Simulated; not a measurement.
```
Ba Ti S O
1.0
     3.94992    0.00000   -5.67731
    -3.94992    0.00000   -5.67731
     0.00000    8.48535   -2.83866
Ba Ti S O
6 6 1 17
Direct
  0.32997 0.33799 0.66110
  0.16840 0.16477 0.33068
  0.00396 0.99097 0.00595
  0.83799 0.82997 0.66110
  0.66477 0.66840 0.33068
  0.49097 0.50396 0.00595
  0.84973 0.34973 0.63678
  0.65892 0.15892 0.33179
  0.47836 0.97836 0.00886
  0.32695 0.82695 0.66573
  0.16442 0.66442 0.32684
  0.98865 0.48865 0.99797
  0.67151 0.17151 0.83610
  0.51155 0.01155 0.50272
  0.33180 0.83180 0.17887
  0.17415 0.67415 0.83074
  0.01148 0.51148 0.49577
  0.83547 0.33547 0.16168
  0.76611 0.26611 0.49160
  0.58113 0.08113 0.18057
  0.41101 0.91101 0.84740
  0.25619 0.75619 0.50426
  0.08800 0.58800 0.17186
  0.92996 0.42996 0.83020
  0.59609 0.59944 0.65762
  0.42033 0.42308 0.33480
  0.24447 0.24543 0.01000
  0.09944 0.09609 0.65762
  0.92308 0.92033 0.33480
  0.74543 0.74447 0.01000
```

Computed without spin polarisation.

Theory: DFT PBEsol, scalar-relativistic, plane waves, PAW.

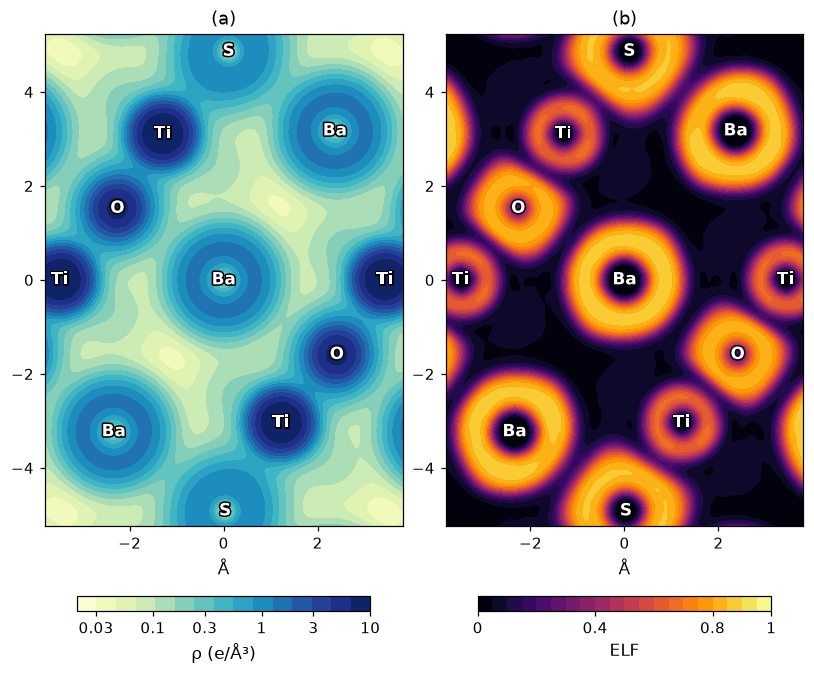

Ba$_{6}$Ti$_{6}$SO$_{17}$ (cell with a defect). (a) valence charge density (pseudo); (b) ELF on the (101) plane of the calculation cell.

> Describe what can be read from this map.

Atoms in the plane: Ba, Ti, S and O. Ti–S (2.23 Å): ρ at the midpoint is about 0.63 e/Å³; the ELF peaks at about 0.85 in the valence shell of S, 0.8 Å from its nucleus, and is about 0.45 at the midpoint. Ba–S (2.83 Å): ρ at the midpoint is about 0.29 e/Å³; the ELF peaks at about 0.85 in the valence shell of S, 0.8 Å from its nucleus, and drops to about 0.20 between the two atoms: an ionic contact with no shared pair. Ti–O (1.87 Å): ρ is about 0.88 e/Å³ halfway; the ELF peaks at about 0.80 in the valence shell of O, 0.6 Å from its nucleus, and is about 0.20 at the midpoint; no localised pair shows between them. Ti–O (1.94 Å): the density is about 0.73 e/Å³ at the midpoint; the ELF peaks at about 0.80 in the valence shell of O, 0.6 Å from its nucleus, and is about 0.20 at the midpoint; no localised pair shows between them. Between the atoms the lowest density in this plane is 0.04 e/Å³. The features right at Ba and Ti lie inside the PAW spheres, where the map follows smoothed inner orbitals and isn't to be read closely.

> Metal or insulator at this level of theory?

It is gapped, with a Kohn–Sham gap of 1.8 eV on the k-point mesh (the band edges may lie off the mesh, which would make the gap smaller).

Cost: the PBEsol relaxation behind this (30 atoms in its input) took 32 s of wall time on 8 threads of Arm Neoverse V2, with a peak memory of 1.2 GiB. Launch command: `dft run input.yaml --threads 8 --pin off --max-ram 16384MiB --backend cpu --events-out ev --progress --plain --runs-dir out`. The host was shared, and the program was a development build.
